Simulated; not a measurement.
## Geometry relaxation of Ga15SnAs16 (part 1 of 4)

Ga15SnAs16 (defect cell, 32 atoms in the cell), computed with DFT PBEsol, scalar-relativistic, plane waves, PAW, spin-polarised.

The structure derives from a Materials Project entry. It belongs to a series of runs on one base structure; here: Sn on a Ga site (a), charge +0, atoms relaxed at the host's cell.

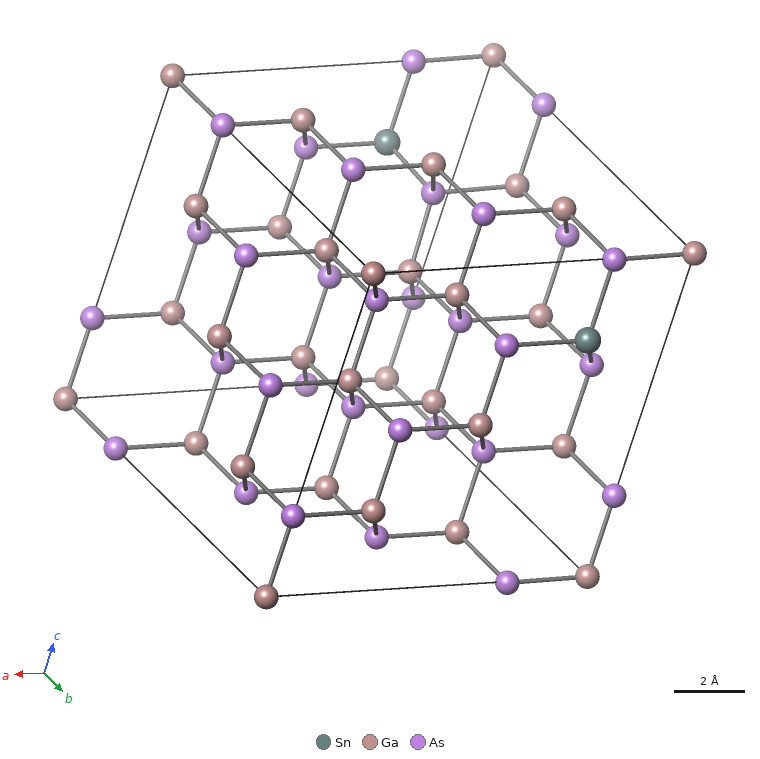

*The structure as given in the input (ball-and-stick view of the cell of the calculation, seen at an oblique angle).*

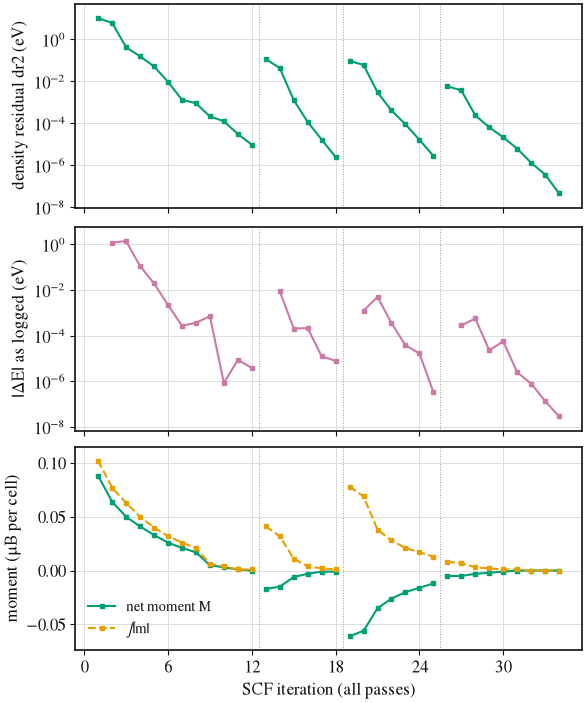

*Convergence of the self-consistent field: density residual dr2, size of the energy change and magnetic moment against the SCF iteration. The dotted lines part the SCF passes of the relaxation: geometry steps, rejected trials and re-solves on a re-selected basis.*

The passes take 12, 6, 7 and 9 iterations. The net moment goes from 0.1 to 0.0 μB per cell, and ∫|m| falls to zero.

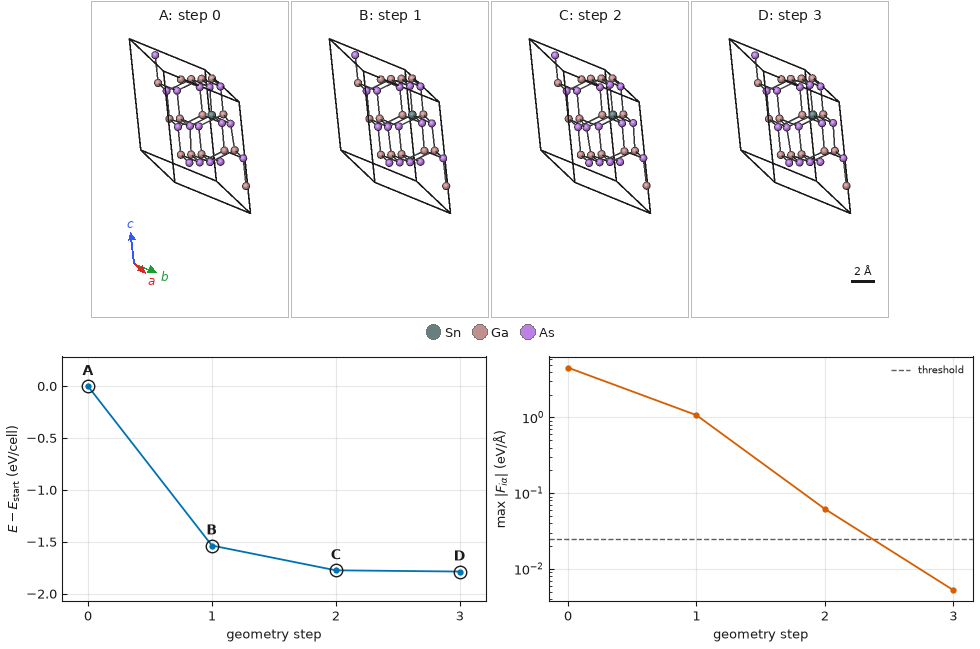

*Frames of the relaxation (ball-and-stick view of the cell of the calculation (origin shifted), seen slightly off an axis) above the curves, on which the letters mark them (the first geometry is step 0 here and step 1 in the log).*

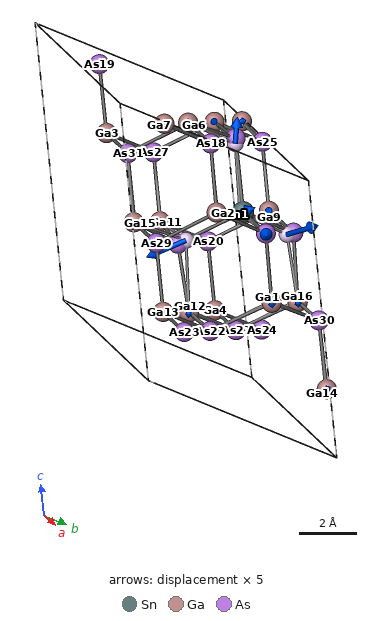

*Start (faint) and end (solid) with the displacements as blue arrows, magnified 5 times (ball-and-stick view of the cell of the calculation (origin shifted), seen slightly off an axis).*

As28 moves most: 0.31 Å. Largest moves by element: As 0.31 Å, Sn 0.12 Å, Ga 0.05 Å. The cell doesn't change. Among the contacts that change: Sn1–As28 2.186 → 2.612 Å, Sn1–As32 2.400 → 2.612 Å, Sn1–As17 2.453 → 2.612 Å, Ga7–As32 2.589 → 2.446 Å. Among the angles that change: Ga7–As32–Ga9 103.1° → 112.6°, Sn1–As32–Ga16 115.1° → 106.1°, As23–Ga11–As28 112.7° → 105.3°. Over 3 geometry steps the energy falls by 1.786 eV per cell of the calculation. The largest force component goes from 4.5 to 0.0052 eV/Å. (Atoms are counted from 1 in the order of the input.)

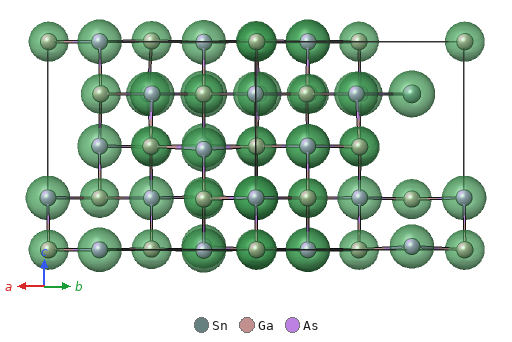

*Isosurface of the valence electron density at 0.8 e/Å³ (green), seen along [110]. Sticks mark near contacts. The outline is the calculation cell.*

At this value the density breaks into separate islands; it holds about 70 % of the electrons treated as valence (semicore included). It is pinched off along the Ga–As (2.44 Å) and Sn–As (2.61 Å) contacts. On the grid the lowest density along these lines, outside the cores, is 0.46 e/Å³ (Ga–As, 2.44 Å) and 0.45 e/Å³ (Sn–As, 2.61 Å). The fields are those of the smooth PAW valence density.

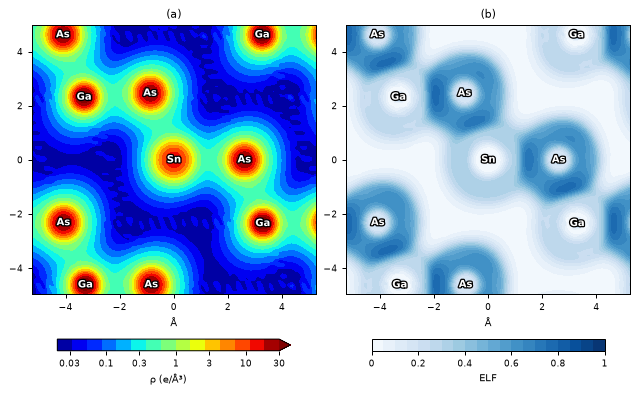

*(a) valence charge density (pseudo); (b) electron localisation function on the (010) plane of the calculation cell.*

The plane passes through Sn, Ga and As nuclei. Sn–As (2.61 Å): ρ is about 0.45 e/Å³ halfway; the ELF peaks at about 0.75 between the atoms, which marks a covalent bond. The density dies away to nearly zero in the voids.

The input and output of the run follow.

Input file
```yaml
crystal:
  lattice:
    - [5.6579528202, 5.6579528202, -5.6579528202]
    - [-5.6579528202, -5.6579528202, -5.6579528202]
    - [-5.6579528202, 5.6579528202, 5.6579528202]
  atoms:
    - { symbol: Sn, position: [0.2364393081, -0.012928594, 0.737745789], spin: 0.2 }
    - { symbol: Ga, position: [0.5, 0.75, 0.75] }
    - { symbol: Ga, position: [0.75, 0.5, 0.75] }
    - { symbol: Ga, position: [0.75, 0.0, 0.25] }
    - { symbol: Ga, position: [0.0, 1.0, 0.0] }
    - { symbol: Ga, position: [0.25, 0.75, 0.0] }
    - { symbol: Ga, position: [0.5, 0.5, 0.0] }
    - { symbol: Ga, position: [0.75, 0.25, 0.0] }
    - { symbol: Ga, position: [0.0, 0.25, 0.75] }
    - { symbol: Ga, position: [0.5, 0.0, 0.5] }
    - { symbol: Ga, position: [0.75, 0.75, 0.5] }
    - { symbol: Ga, position: [0.0, 0.75, 0.25] }
    - { symbol: Ga, position: [0.25, 0.5, 0.25] }
    - { symbol: Ga, position: [0.5, 0.25, 0.25] }
    - { symbol: Ga, position: [0.0, 0.5, 0.5] }
    - { symbol: Ga, position: [0.25, 0.25, 0.5] }
    - { symbol: As, position: [0.2451014153, -0.0037933791, -0.0061210039], spin: 0.2 }
    - { symbol: As, position: [0.5, 0.75, 0.0] }
    - { symbol: As, position: [0.75, 0.5, 0.0] }
    - { symbol: As, position: [0.75, 0.0, 0.5] }
    - { symbol: As, position: [0.0, 0.0, 0.25] }
    - { symbol: As, position: [0.25, 0.75, 0.25] }
    - { symbol: As, position: [0.5, 0.5, 0.25] }
    - { symbol: As, position: [0.75, 0.25, 0.25] }
    - { symbol: As, position: [0.0, 0.25, 0.0] }
    - { symbol: As, position: [0.503641357, 0.0042516516, 0.7493353351], spin: 0.2 }
    - { symbol: As, position: [0.75, 0.75, 0.75] }
    - { symbol: As, position: [0.0121308762, 0.7671552702, 0.513011129], spin: 0.2 }
    - { symbol: As, position: [0.25, 0.5, 0.5] }
    - { symbol: As, position: [0.5, 0.25, 0.5] }
    - { symbol: As, position: [0.0, 0.5, 0.75] }
    - { symbol: As, position: [0.2443250857, 0.2322677398, 0.7316030157], spin: 0.2 }
  host:
    lattice:
      - [0.0, 2.8289764101, 2.8289764101]
      - [2.8289764101, 0.0, 2.8289764101]
      - [2.8289764101, 2.8289764101, 0.0]
    atoms:
      - { symbol: Ga, position: [0.0, 0.0, 0.0] }
      - { symbol: As, position: [0.75, 0.75, 0.75] }
basis:
  ecutwfc: 420
  xc_grid: 2
kpoints:
  mp_grid: { grid: [3, 3, 3], shift: [0.0, 0.0, 0.0] }
hamiltonian:
  xc: pbesol
scf:
  occupations: { method: gaussian, width: 0.02 }
output:
  forces: true
  stress: false
  eigenvalues: true
  populations: true
  charged_corrections:
    defect_position: [0.25, 0.0, 0.75]
    epsilon: [[16.1952, 0.0, 0.0], [0.0, 16.1952, 0.0], [0.0, 0.0, 16.1952]]
  write_density: true
  write_potential: true
  elf: true
  volumetric_format: npy
magnetization:
  spin_polarized: true
relax:
  adjacent_minimum: "off"
  f_tol: 0.025
  max_steps: 45
```

Launch command:
```bash
dft run input.yaml --threads 4 --pin off --max-ram 8192MiB --backend cpu --events-out ev --progress --plain --runs-dir out
```

What the program printed
```
Engine: dft, x86_64-unknown-linux-gnu
Pseudopotentials: kind: paw
Pseudopotential: Sn, paw, valence charge 14, recommended cutoff 420 eV (normal), Sn.paw
Pseudopotential: Ga, paw, valence charge 13, recommended cutoff 420 eV (normal), Ga.paw
Pseudopotential: As, paw, valence charge 15, recommended cutoff 420 eV (normal), As.paw
Functional definition: PBEsol
  exchange = pbesol_x
  correlation = pbesol_c
Crystal: 32 atoms, lattice volume = 724.499 Å³
Basis set: ecut = 420 eV, 14171 PW (Γ), exchange–correlation on 144×144×144 points (8 copies of the dense FFT grid, shifted against one another)
Bands: 270, of which v1, the nominal top of the filled ones, is band 225 counted from 1 (224 counted from 0)
Symmetry: 1 space group operations
Space group: P1 (ITA 1), of the structure as read, at distance tolerance 9.0e-5 Å
Magnetic group: BNS 1.1 (UNI 1), of the structure as read, at distance tolerance 9.0e-5 Å
k-points: 14 of 27 (time reversal used)
Non-local potential: Sn, projectors of the file, l = 0: 2, l = 1: 2, l = 2: 2, l = 3: 2
Non-local potential: Ga, projectors of the file, l = 0: 2, l = 1: 2, l = 2: 3, l = 3: 1
Non-local potential: As, projectors of the file, l = 0: 2, l = 1: 2, l = 2: 3, l = 3: 1
PAW form: soft (Blöchl's): semilocal exchange-correlation on the pseudo side does not see the compensation charge
PAW frozen core: Sn, regenerated for the run's functional, and the local potential with it (the file was generated under x = pbe(κ = 0.804, μ = 0.2195149727645171), c = pbe(β = 0.06672455060314922))
PAW frozen core: Ga, regenerated for the run's functional, and the local potential with it (the file was generated under x = pbe(κ = 0.804, μ = 0.2195149727645171), c = pbe(β = 0.06672455060314922))
PAW frozen core: As, regenerated for the run's functional, and the local potential with it (the file was generated under x = pbe(κ = 0.804, μ = 0.2195149727645171), c = pbe(β = 0.06672455060314922))
PAW one-centre angular grid: Sn, 590 points (default); XC on 64 Gauss nodes
PAW one-centre angular grid: Ga, 590 points (default); XC on 64 Gauss nodes
PAW one-centre angular grid: As, 590 points (default); XC on 64 Gauss nodes
Initial density: superposition of atomic densities (chi_scale 0.1, normalization cell)
Starting moments: Σ|m| = 1 μB on 5 of 32 sites
Initial wavefunctions: pseudopotential atomic-orbital guess
Functional: x = pbesol(κ = 0.804, μ = 0.12345679012345678), c = pbesol(β = 0.046)
iter 1 solved again at ethr=2.25e-3 eV; its pass at ethr=3.10e-3 eV (dr2=1.01e1 eV) is discarded
```

Cost: the PBEsol relaxation behind this (32 atoms in its input) needed 23 min (wall time) on 4 threads of Intel Xeon at 2.7 GHz, with a peak memory of 6.1 GiB. The machine was shared, and the program was a development build.
